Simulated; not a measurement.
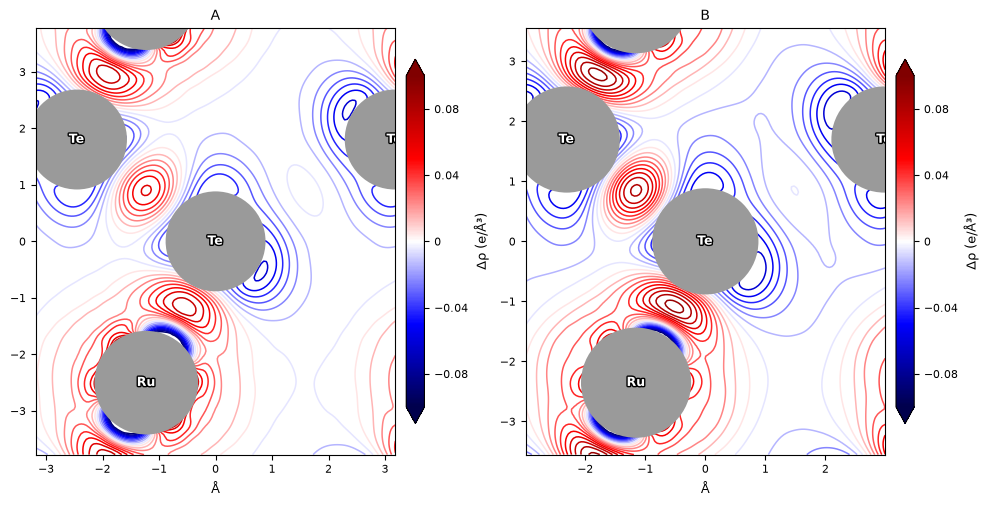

Te2Ru: deformation density on the (001) plane of the conventional cell at two volumes, with the same fractional coordinates and one colour scale. Grey discs cover the cores.

Space group Pnnm.

Method: DFT PBE, scalar-relativistic, plane waves, PAW.

**Which panel is the larger cell, by how much, and what changes?**

A is the larger cell: A has 120 % of the volume of B. From B to A, Ru–Te goes from 2.62 to 2.79 Å, and Δρ at its midpoint from +0.09 to +0.07 e/Å³. From B to A, Te–Te goes from 2.86 to 3.04 Å, and Δρ at its midpoint from +0.08 to +0.06 e/Å³. The pressure is 4 GPa in B and −11 GPa in A. Bader charges in B: Te +0.07 and Ru −0.14 e; in A: Te −0.01 and Ru +0.02 e. The rearranged charge is 0.30 e an atom in B and 0.30 e in A. The scaled cell isn't relaxed: forces reach 0.3 eV/Å.

Run times: 47 s (base cell) and 43 s (scaled cell), on 2 threads of Intel(R) Xeon(R) Platinum 8259CL CPU @ 2.50GHz (Skylake/Cascade Lake), on a shared host.
